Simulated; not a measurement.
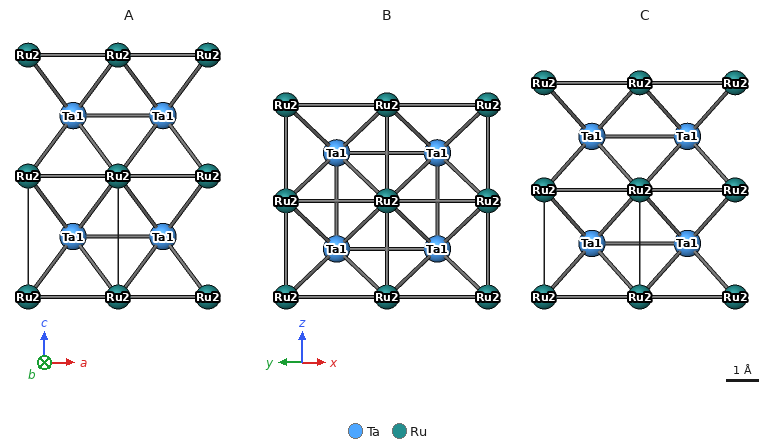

A scan of a crystal of TaRu (Cmmm): the ratio of the cell's length along z to its lengths across, counted as 1 for the reference, is changed at fixed volume (a c/a path), with the atoms kept at their fractional coordinates. x, y and z are the Cartesian axes of the input. A ball-and-stick model of the cell of the calculation, repeated 2 × 2 × 2 with one cell outlined, seen along the b axis.

Level of theory: DFT PBEsol, scalar-relativistic, plane waves, PAW. (plane-wave cutoff 420 eV; k-point mesh 22 × 22 × 20; occupations gaussian; smearing width 0.15 eV; no spin polarisation). Energies (free energies at the smearing named) are counted from the relaxed crystal.

Order these geometries by energy, lowest first.

Lowest first: C (the relative ratio 1.00, 0.0 meV/atom), B (the relative ratio 0.85, 25.0 meV/atom), A (the relative ratio 1.20, 139.9 meV/atom). Over the whole scan: of the computed points the lowest is at the relative ratio 1.00, 0.0 meV/atom. The end points stand at 25.0 meV/atom (0.85) and 139.9 meV/atom (1.20). The distortion keeps the space group Cmmm. At the relative ratio 1.20 the cell of the drawing goes a 3.024 → 2.845 Å, b 3.024 → 2.845 Å, c 3.390 → 3.828 Å.

Time and hardware: 5 of the runs behind this (PBEsol single point; inputs of 2 atoms) took 41 to 53 s of wall time each (median 46 s), on one thread of Intel Xeon Platinum 8259CL (Skylake/Cascade Lake). Launch command: `dft run input.yaml --threads 1 --pin off --max-ram 2560MiB --backend cpu --events-out ev --progress --plain --runs-dir out`. The hosts were shared with other jobs. The program was a development build.
